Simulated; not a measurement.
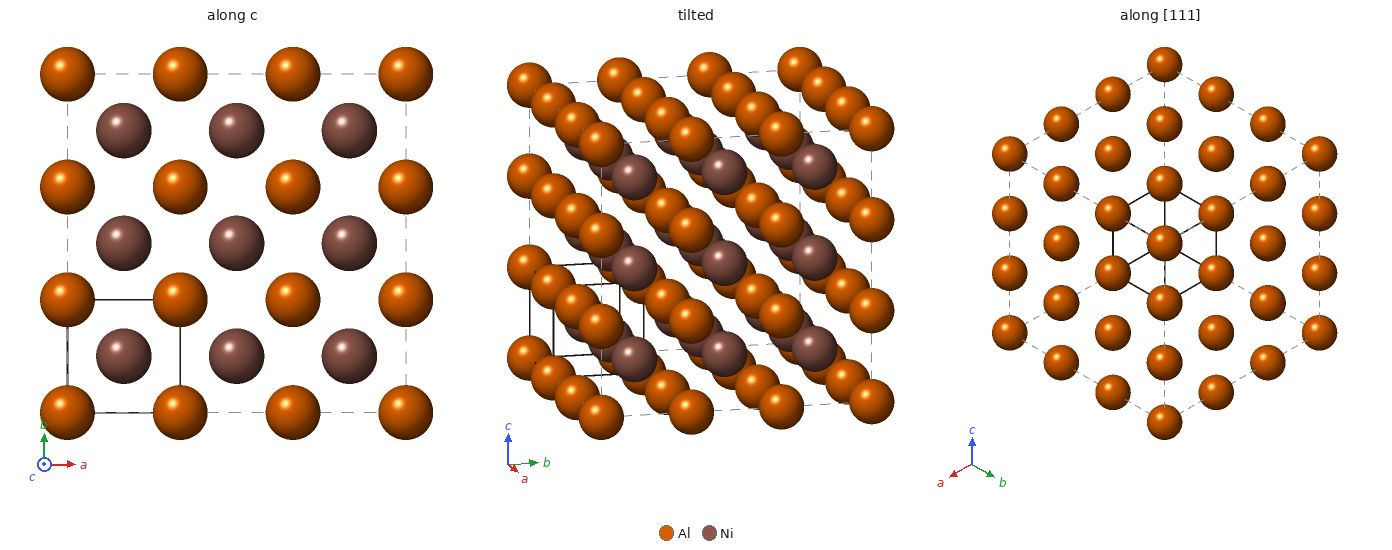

We look at a spheres-only model of the crystal along the c axis, slightly off an axis and along [111]. Solid lines give the conventional unit cell, repeated here 3×3×3 times.

Caption:

The structure is one of AlNi. Space group Pm-3m (No. 221), lattice primitive cubic. The prototype is caesium chloride (CsCl, B2) type. With Z = 1, the cell contains 1 Al, 1 Ni. The neighbours of Al are eight Ni in a cubic arrangement. Each Ni has eight Al in a cubic arrangement.

Origin of the cell: a structure as deposited in the Crystallography Open Database. The cell was then strained or its atoms displaced on purpose. It went into a calculation with the program.

At this level of theory the cell isn't at rest (stretched, at -11 GPa), so its distances can differ from those at equilibrium, the more so the softer the solid.

The PBEsol single point behind this (2 atoms in its input) needed 2.1 s of wall time on 2 threads of Arm Neoverse V2, with a peak memory of 0.37 GiB. The host was shared with other jobs. The program was a development build.
